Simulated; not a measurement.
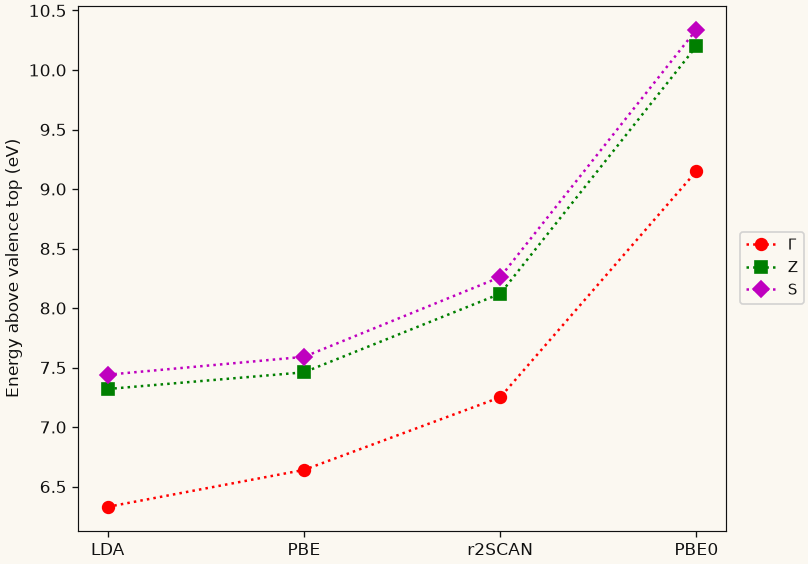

Lowest conduction level at each named k point, counted from the valence-band top at Y, by several methods on one cell of CO₂, space group Cmce, 6 atoms in the primitive cell; a = 3.56 Å, b = 3.56 Å, c = 6.59 Å, α = 90.00°, β = 90.00°, γ = 84.34°. All runs are without spin-orbit coupling and carry no moments. In reduced coordinates of the cell that was run, Z is (0, 0, −0.5), S is (0, −0.5, 0) and Y is (−0.5, −0.5, 0).

| method | program | Γ (eV) | Z (eV) | S (eV) |
| --- | --- | --- | --- | --- |
| LDA | unnamed code | 6.33 | 7.32 | 7.44 |
| PBE | unnamed code | 6.64 | 7.46 | 7.59 |
| r2SCAN | unnamed code | 7.25 | 8.12 | 8.26 |
| PBE0 | unnamed code | 9.15 | 10.20 | 10.34 |

> What does HSE06 give? It was run as: HSE06, built-in PAW, 6×6×4 k mesh, 420 eV cutoff, Fermi-Dirac smearing of 0.05 eV.

HSE06 screens off the long-range part of PBE0's exact exchange, so it lies between PBE and PBE0, here 0.78 eV under PBE0 at Γ. HSE06 gives 8.37 eV at Γ, 9.41 eV at Z and 9.54 eV at S, which is +1.73 eV from PBE at Γ.

> Does HSE06 shift these levels rigidly from PBE?

The shifts are +1.73 eV at Γ, +1.95 eV at Z and +1.95 eV at S, and at points that aren't plotted +1.96 eV (R), +1.97 eV (Y) and +2.06 eV (T): over the named points that both runs hold, a spread of 0.32 eV on a mean of 1.94 eV, so one shift describes them only roughly.

> How do the methods rank at Γ?

From low to high: LDA 6.33, PBE 6.64, r2SCAN 7.25, HSE06 8.37, PBE0 9.15 eV.

Settings. LDA: built-in PAW, 8×8×4 k mesh, 420 eV cutoff, Fermi-Dirac smearing of 0.05 eV. PBE: built-in PAW, 8×8×4 k mesh, 420 eV cutoff, Fermi-Dirac smearing of 0.05 eV. r2SCAN: built-in PAW, 8×8×4 k mesh, 500 eV cutoff, Fermi-Dirac smearing of 0.05 eV. PBE0: built-in PAW, 6×6×4 k mesh, 420 eV cutoff, Fermi-Dirac smearing of 0.05 eV.

These are five of the 6 methods that were run on this cell. The cell comes from a database of computed structures, and whether it is the stable form of this composition wasn't checked. LDA, r2SCAN, HSE06 and PBE0: the PAW data sets were made with another functional. LDA, GGA and most meta-GGA functionals understate gaps. In reduced coordinates of the cell that was run, R is (0, −0.5, −0.5), Y is (−0.5, −0.5, 0) and T is (−0.5, −0.5, −0.5).

Wall-clock times with 6 atoms in the input: PBE single point, 2.7 s on 2 threads; LDA band structure, 15 s on 2 threads; r2SCAN band structure, 27 s on 2 threads; PBE0 band structure, 68 s on one NVIDIA H100 GPU, with 2 threads; HSE06 band structure, 1.8 min on one NVIDIA H100 GPU, with 2 threads. They ran on 2 threads of various AMD EPYC, Arm Neoverse and Intel Xeon processors, plus one NVIDIA H100 GPU for 2 of the runs. Each time covers all that its run computed. The hosts were shared, so the times are rough. The program was a development build.
